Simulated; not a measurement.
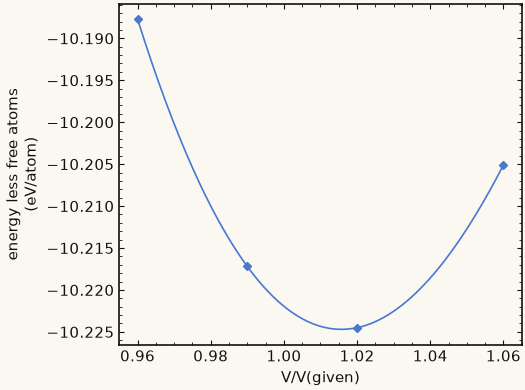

The figure shows the energy less free atoms against V/V(given).

How it was computed, with an electronic-structure code: periodic Kohn-Sham DFT of a crystal at fixed atoms, scaled to the stated factor times the given cell; pressure positive in compression, energy less spherical unpolarised free atoms. Level: PBE.

For which of these solids was it computed?
A. TaN, P-62m (No. 189), 11.3 Å³/atom
B. Ag, P6_3/mmc (No. 194), 18.0 Å³/atom
C. HfO₂, Fm-3m (No. 225), 11.2 Å³/atom

A, TaN: energy less free atoms from −10.2245 eV/atom to −10.1877 eV/atom. The others give: HfO₂, energy less free atoms from −9.1499 eV/atom to −9.1272 eV/atom; Ag, energy less free atoms from −2.7033 eV/atom to −2.6865 eV/atom.

For Ag, limits of the calculation: the atomic fractions, and in a volume scan the shape, are frozen while scaling, which makes layered, chain and framework solids too stiff.

For HfO₂, limits of the calculation: no spin-orbit coupling on heavy atoms.

For TaN, limits of the calculation: no spin-orbit coupling on heavy atoms; the atomic fractions, and in a volume scan the shape, are frozen while scaling, which makes layered, chain and framework solids too stiff.

Cost: 12 timed runs behind this (inputs of 3 to 6 atoms) needed 13 s to 1.9 min of wall time each (median 52 s), on 1 to 2 threads of Intel Xeon 6975P-C (Granite Rapids) or Intel Xeon Platinum 8488C (Sapphire Rapids). The hosts were shared with other jobs. The program was a development build.
